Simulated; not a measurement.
Band-structure calculation, with input and output: S

S (P3₂21, 9 atoms in the cell), computed with DFT r2SCAN, scalar-relativistic, plane waves, PAW, no spin polarisation.

The structure derives from a Materials Project entry. Figures and captions count atoms from 1; the log counts them from 0 in places.

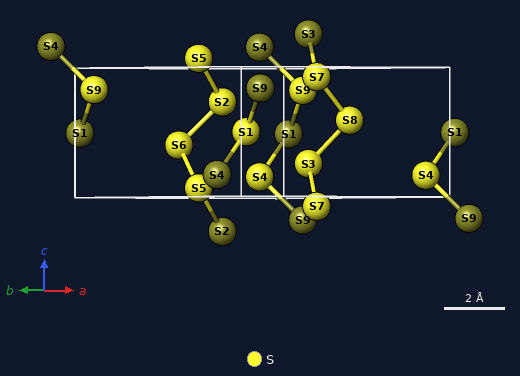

The structure (ball-and-stick view of the cell of the calculation, seen at an oblique angle; neighbours outside the cell are drawn fainter; atoms are numbered from 1 in the order of the input).

### Summary

```json
{"quantity": "outcome", "value": "converged"}
{"quantity": "space group (tolerance 0.01 Å)", "value": "P3₂21 (154)"}
{"quantity": "electrons treated", "value": "54"}
{"quantity": "free energy", "value": "−8151.9828 eV"}
{"quantity": "Fermi energy", "value": "4.729 eV"}
{"quantity": "gap on the k-point mesh", "value": "2.09 eV"}
{"quantity": "gap on the band path", "value": "2.10 eV"}
{"quantity": "pressure", "value": "0.26 GPa"}
{"quantity": "largest force (length of the vector)", "value": "0.259 eV/Å"}
{"quantity": "hardware", "value": "2 threads of Arm Neoverse V1, 24 GiB of memory available, shared host"}
{"quantity": "wall time", "value": "3.6 min (CPU time 7.3 min)"}
{"quantity": "peak memory", "value": "1.4 GiB"}
```

### Input
```yaml
crystal:
  lattice:
    - [7.4551384813, 0.0, 0.0]
    - [-3.7275692406, 6.4563393135, 0.0]
    - [0.0, 0.0, 4.3787249812]
  atoms:
    - { symbol: S, position: [0.1150398689, 0.1150398689, 0.5] }
    - { symbol: S, position: [0.4552722262, 0.6851521634, 0.7386674018] }
    - { symbol: S, position: [0.6851521634, 0.4552722262, 0.2613325982] }
    - { symbol: S, position: [0.8849601311, 0.0, 0.1666666667] }
    - { symbol: S, position: [0.2298799372, 0.5447277738, 0.0720007352] }
    - { symbol: S, position: [0.3148478366, 0.7701200628, 0.4053340685] }
    - { symbol: S, position: [0.5447277738, 0.2298799372, 0.9279992648] }
    - { symbol: S, position: [0.7701200628, 0.3148478366, 0.5946659315] }
    - { symbol: S, position: [0.0, 0.8849601311, 0.8333333333] }
basis:
  ecutwfc: 500
kpoints:
  mp_grid: { grid: [6, 6, 6] }
  band_path:
    path:
      - [[0.0, 0.0, 0.0], [0.5, 0.0, 0.0], [0.33333333, 0.33333333, 0.0], [0.0, 0.0, 0.0], [0.0, 0.0, 0.5], [0.5, 0.0, 0.5], [0.33333333, 0.33333333, 0.5], [0.0, 0.0, 0.5]]
      - [[0.5, 0.0, 0.5], [0.5, 0.0, 0.0]]
      - [[0.33333333, 0.33333333, 0.5], [0.33333333, 0.33333333, 0.0]]
    npoints: 14
hamiltonian:
  xc: r2scan
scf:
  occupations: { method: gaussian, width: 0.02 }
  n_extra_bands: 22
output:
  forces: true
  stress: true
  eigenvalues: true
  populations: true
  dos: { projected: true, de: 0.02, nscf_kmesh: { grid: [9, 9, 9] } }
  bader: true
  write_density: true
  write_potential: true
  elf: true
  volumetric_format: npy
```

Launched with:
```bash
dft run input.yaml --threads 2 --pin off --max-ram 5120MiB --backend cpu --events-out ev --progress --plain --runs-dir out
```

### Log
```
scf.n_extra_bands = 22 over 27 filled bands (N_el = 54.0): the run solves 49 bands
Engine: dft, aarch64-unknown-linux-gnu
Pseudopotentials: kind: paw
Pseudopotential: S, paw, valence charge 6, recommended cutoff 500 eV (meta_gga), S.paw
Functional definition: r2SCAN
  parameter k0 = 0.174
  parameter k1 = 0.065
  parameter a1 = 4.9479
  exchange = r2scan_x(k0 = k0, k1 = k1, a1 = a1)
  correlation = r2scan_c
Crystal: 9 atoms, lattice volume = 210.761 Å³
Basis set: ecut = 500 eV, 5361 PW (Γ), exchange–correlation on 240×240×128 points (64 copies of the dense FFT grid, shifted against one another)
Bands: 49, of which v1, the nominal top of the filled ones, is band 27 counted from 1 (26 counted from 0)
Symmetry: 6 space group operations
Space group: P3221 (ITA 154), of the structure as read, at distance tolerance 6.0e-5 Å
k-points: 34 of 216 (time reversal used)
Non-local potential: S, projectors of the file, l = 0: 2, l = 1: 2, l = 2: 2
PAW form: soft (Blöchl's): semilocal exchange-correlation on the pseudo side does not see the compensation charge
PAW frozen core: S, regenerated for the run's functional (the file was generated under x = pbe(κ = 0.804, μ = 0.2195149727645171), c = pbe(β = 0.06672455060314922))
PAW one-centre angular grid: S, 302 points (default); XC on 160 Gauss nodes
Initial density: superposition of atomic densities (neutral atoms: chi_scale 0, normalization atom), corrected by the library's trained network
Initial wavefunctions: pseudopotential atomic-orbital guess
Functional: x = r2scan, c = r2scan; τ floored in thin density (d = 2e-4 eV/Å³)
SCF iter   1: F=—  HF=-8151.941173 eV  |F-HF|=—  |Δ(HF+E_count)|=         —  Δρ=6.13e-3  dr2=7.59e-2  dr2_τ=1.33e-1  ethr=1.77e-3  ⟨swp⟩=6.6  Hψ=8442  notcnv=0  defer=171
preconditioner: auto → Resta (q_TF=auto, 2.174 Å⁻¹)  ε∞=3.0  [insulator: Δε(μ)=2.095 eV  Ē_g=13.271 eV  σ=0.020 eV  W_gap=1.00  n_scr=32 (ndim 8)  ℏωp=18.8 eV  f_vac=0.000  D(μ)=0.00/eV (n_scr^D=0)  ε∞_Penn≈3.0]
SCF iter   2: F=—  HF=-8151.986865 eV  |F-HF|=—  |Δ(HF+E_count)|=   4.57e-2  Δρ=3.07e-3  dr2=1.35e-2  dr2_τ=4.50e-4  ethr=1.41e-4  ⟨swp⟩=3.0  Hψ=3163  notcnv=0  defer=442
SCF iter   3: F=—  HF=-8151.982577 eV  |F-HF|=—  |Δ(HF+E_count)|=   4.29e-3  Δρ=5.15e-4  dr2=2.72e-4  dr2_τ=1.60e-5  ethr=2.51e-5  ⟨swp⟩=2.0  Hψ=2139  notcnv=0  defer=442
SCF iter   4: F=—  HF=-8151.982629 eV  |F-HF|=—  |Δ(HF+E_count)|=   5.20e-5  Δρ=7.52e-5  dr2=1.07e-5  dr2_τ=4.93e-7  ethr=5.04e-7  ⟨swp⟩=2.8  Hψ=2148  notcnv=0  defer=442
SCF iter   5: F=—  HF=-8151.982766 eV  |F-HF|=—  |Δ(HF+E_count)|=   1.37e-4  Δρ=9.36e-6  dr2=2.03e-7  dr2_τ=8.35e-9  ethr=1.97e-8  ⟨swp⟩=2.1  Hψ=1848  notcnv=0  defer=442
SCF iter   6: F=-8151.982766 eV  HF=-8151.982766 eV  |F-HF|=3.91e-9  |Δ(HF+E_count)|=   2.07e-7  Δρ=2.13e-6  dr2=1.11e-8  dr2_τ=6.29e-10  ethr=1.85e-10  ⟨swp⟩=16.7  Hψ=12890  notcnv=0
SCF 1 converged in 6 iterations: F = -8151.982766 eV  dr2 = 1.11e-8
  greatest PAW one-centre occupation: 0.888 electrons in one spin orbital (limit 2), on the S atom at site 8 (counted from 0), in its partial waves of l = 0
```

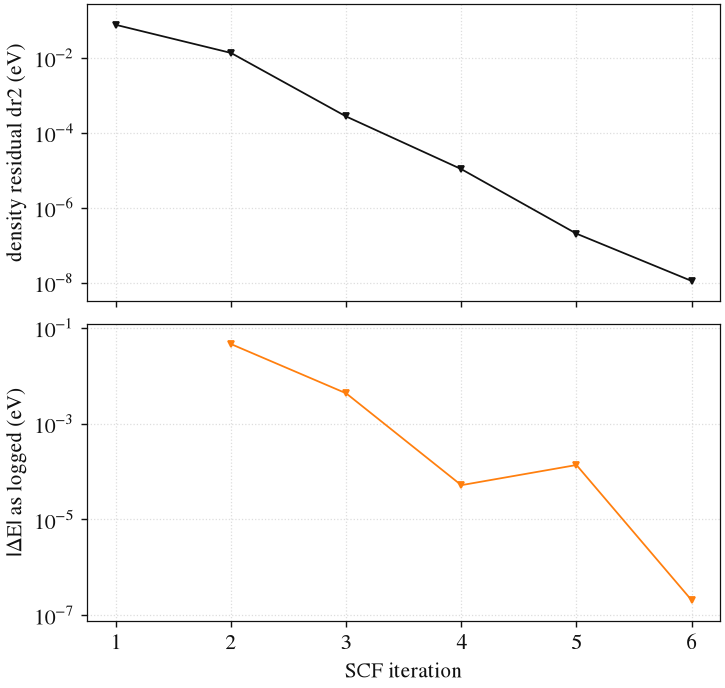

Convergence of the self-consistent field: density residual dr2 and size of the energy change against the SCF iteration. The residual falls at every step.

```
NSCF: frozen V_eff on 129 k-points
NSCF: frozen V_eff on 88 k-points
SCF converged after 6 iterations
Free energy (F): -8151.982766 eV
Harris-Foulkes:  -8151.982766 eV  (|F-HF|=3.91e-9)
Internal energy: -8151.982766 eV  (E = F + TS)
E sigma→0 (E₀):  -8151.982766 eV
Fermi energy:    4.728974 eV
--- Per-component energies (eV) ---
  E_band       = -158.622426
  E_kinetic    = 950.540167
  E_local      = -1378.469196  (includes V_loc(G=0)·N_el)
  E_nonlocal   = 258.612421
  E_hartree    = 428.993472
  E_xc         = -818.170066
  E_vxc        = -843.208968  (∫ρ·V_xc dr)
  E_paw        = -5484.764519  (= ΣΔE_a)
  E_vpaw       = -45.658514  (= ΣTr[D̂ρ^β])
  E_aug_tail   = 0.000009  (compensation charges beyond the density's cutoff)
  E_vtau       = 41.573155  (kinetic-family band-sum trace: ∫τ·v_τ [+ j·A + Jᵃ·Aᵃ] dr)
  E_ewald      = -2107.737153
  E_core_change = -0.987901  (= ΣΔE_core)
  E_smearing   = -0.000000  (= −TS)
  E_closure    = -0.000000  (closes the sum)
  Σ components = -8151.982766   (vs F -8151.982766, Δ=0.00e0)
--- Forces (eV/Å), atoms counted from 1 ---
  atom   1  S     -0.12250523    -0.21218529     0.00000000
  atom   2  S     -0.25724156    -0.02897542     0.00483585
  atom   3  S      0.10352733    -0.23726543    -0.00483585
  atom   4  S      0.24501047    -0.00000000     0.00000000
  atom   5  S      0.10352733     0.23726543     0.00483585
  atom   6  S      0.15371423    -0.20829001     0.00483585
  atom   7  S      0.15371423     0.20829001    -0.00483585
  atom   8  S     -0.25724156     0.02897542    -0.00483585
  atom   9  S     -0.12250523     0.21218529    -0.00000000
  max |Σ_I F_I| component: 8.33e-17 eV/Å
--- Stress (GPa, compression-positive) ---
        0.514212      -0.000000      -0.000000
       -0.000000       0.514212      -0.000000
       -0.000000      -0.000000      -0.249706
  P = ⅓ Tr σ = 0.2596 GPa (2.596 kbar)
--- Band table (eV; the first three rows and the last of 34) ---
  k-point 0: bands = ["-13.6383", "-13.3432", "-13.2732", "-8.3752", "-8.3752", "-8.2566", "-8.2566", "-8.0363", "-8.0363", "-1.8613", "-1.8613", "-1.7321", "-1.7321", "-1.0315", "-1.0315", "-0.3064", "0.6073", "0.6073", "1.0322", "1.1464", "1.1464", "1.1686", "1.4979", "1.4979", "2.7582", "2.8755", "3.3350", "7.3829", "7.3829", "7.4133", "7.4668", "7.4668", "7.6801", "7.6801", "7.7561", "8.3243", "10.4935", "10.7241", "10.7839", "10.7839", "12.3947", "12.4084", "12.6442", "12.6442", "12.9815", "12.9815", "13.5556", "14.1257", "14.1257"]
  k-point 1: bands = ["-13.4615", "-13.1723", "-13.1026", "-9.6478", "-9.5549", "-9.4521", "-7.2109", "-7.0637", "-6.6218", "-2.1909", "-1.9727", "-1.8941", "-1.7373", "-1.5048", "-0.7754", "-0.2689", "0.3491", "0.6516", "0.7002", "1.0915", "1.3733", "1.6399", "1.7888", "2.1252", "2.8843", "3.0905", "3.4081", "6.6517", "6.7377", "7.0534", "7.3952", "7.4962", "7.6282", "7.9115", "8.0758", "8.3192", "10.9126", "11.0001", "11.2924", "11.6135", "12.2052", "12.2867", "12.4128", "12.4820", "12.4944", "12.7994", "12.8735", "13.7572", "13.9451"]
  k-point 2: bands = ["-12.9374", "-12.6678", "-12.5986", "-10.9556", "-10.7932", "-10.7153", "-6.1653", "-6.0572", "-5.5143", "-2.6795", "-2.6173", "-2.1008", "-1.9933", "-1.8230", "-0.7257", "-0.5466", "-0.3807", "-0.0757", "1.8295", "2.0708", "2.0736", "2.4553", "2.4760", "2.5451", "2.8906", "3.2808", "3.6824", "6.0897", "6.1842", "6.5333", "6.9472", "7.0256", "7.4150", "7.6300", "8.0804", "8.1868", "10.9346", "11.2495", "11.7336", "11.8508", "12.1565", "12.4128", "12.5325", "12.6337", "12.8682", "12.9721", "13.2106", "13.4033", "13.7606"]
  k-point 33: bands = ["-11.9643", "-11.9548", "-11.9548", "-11.9010", "-11.8537", "-11.8537", "-5.4459", "-5.3923", "-5.3923", "-3.0210", "-2.9797", "-2.9797", "-1.0816", "-1.0816", "-0.9492", "-0.8796", "-0.8219", "-0.8219", "2.3950", "2.4429", "2.4429", "2.6238", "2.7481", "2.7481", "3.2208", "3.2208", "3.6100", "6.0283", "6.0283", "6.3606", "6.5313", "7.2627", "7.2627", "7.5105", "7.5105", "7.6898", "11.4008", "11.4584", "11.4584", "11.7478", "11.7478", "11.8645", "13.0616", "13.0616", "13.4546", "13.6741", "13.6741", "13.7780", "14.6596"]
--- Löwdin populations: 9 sites ---
  site symbol       q [e]
     0      S      5.9161
     1      S      5.9100
     2      S      5.9100
     3      S      5.9161
     4      S      5.9100
     5      S      5.9100
     6      S      5.9100
     7      S      5.9100
     8      S      5.9161
  spilling = 0.014655 (of n_electrons = 54.000000)
--- Bader charges: 9 sites ---
  site symbol  charge [e]  shift [e]
     0      S     -0.0033     0.0000
     1      S      0.0017     0.0000
     2      S      0.0017     0.0000
     3      S     -0.0033     0.0000
     4      S      0.0017     0.0000
     5      S      0.0017     0.0000
     6      S      0.0017     0.0000
     7      S      0.0017     0.0000
     8      S     -0.0033     0.0000
  estimated error of the sums over rays = 2.6e-4 e
```

### File populations.tsv
```
# site	symbol	l	j	q
# orbitals = lowdin
# n_electrons = 54.000000
# spilling = 0.014655
0	S	0_3S	-	1.818391
0	S	1_3P	-	4.097740
1	S	0_3S	-	1.810602
1	S	1_3P	-	4.099437
2	S	0_3S	-	1.810602
2	S	1_3P	-	4.099437
3	S	0_3S	-	1.818391
3	S	1_3P	-	4.097740
4	S	0_3S	-	1.810602
4	S	1_3P	-	4.099437
5	S	0_3S	-	1.810602
5	S	1_3P	-	4.099437
6	S	0_3S	-	1.810602
6	S	1_3P	-	4.099437
7	S	0_3S	-	1.810602
7	S	1_3P	-	4.099437
8	S	0_3S	-	1.818391
8	S	1_3P	-	4.097740
```

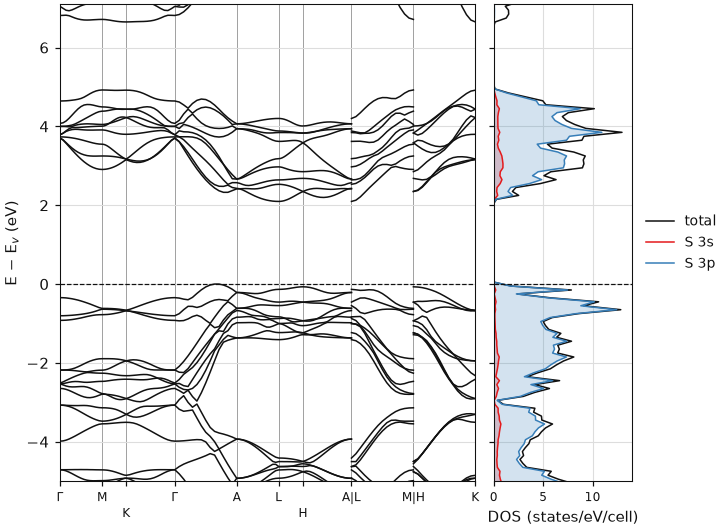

Band structure along Γ–M–K–Γ–A–L–H–A|L–M|H–K and density of states (projected on Löwdin-orthogonalised atomic shells), with energies from the valence-band top. There is a gap of 2.10 eV on this path, indirect, from between Γ and A to L.

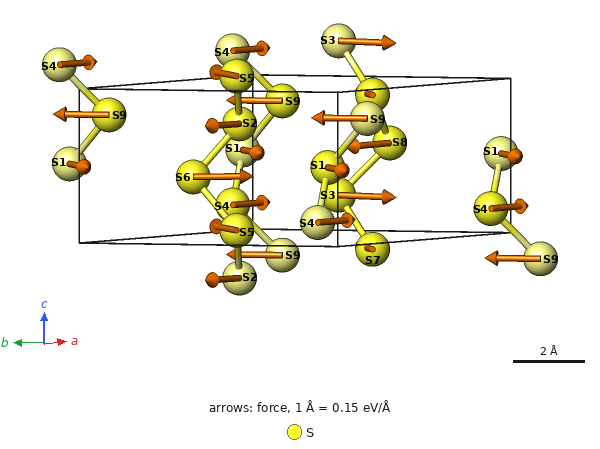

Forces on the atoms as orange arrows (ball-and-stick view of the cell of the calculation, seen at an oblique angle; neighbours outside the cell are drawn fainter; atoms are numbered from 1 in the order of the input). The largest act on S2, S3, S5, S6, S7, S8 (0.26 eV/Å); S1, S4, S9 (0.25 eV/Å). The geometry is not a stationary point of this energy.

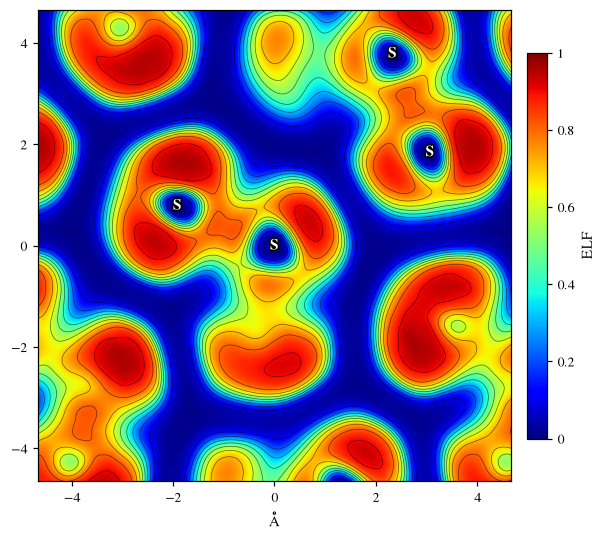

ELF on the (111) plane of the conventional cell. The plane passes through S nuclei. S–S (2.08 Å): the ELF peaks at about 0.80 between the atoms (localised, shared-pair bonding). The fields are those of the smooth PAW valence density.

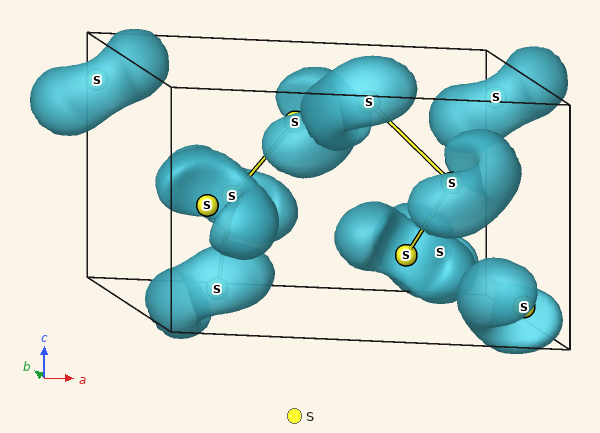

Isosurface of the ELF at 0.85 (cyan), seen slightly off an axis. Only the valence region is drawn (cores and ρ < 0.01 e/Å³ removed). Sticks mark near contacts. The outline is the cell set on symmetry axes. Values along the shortest contacts: S–S (2.07 Å): the ELF peaks at about 0.80 between the atoms (a covalent bond).
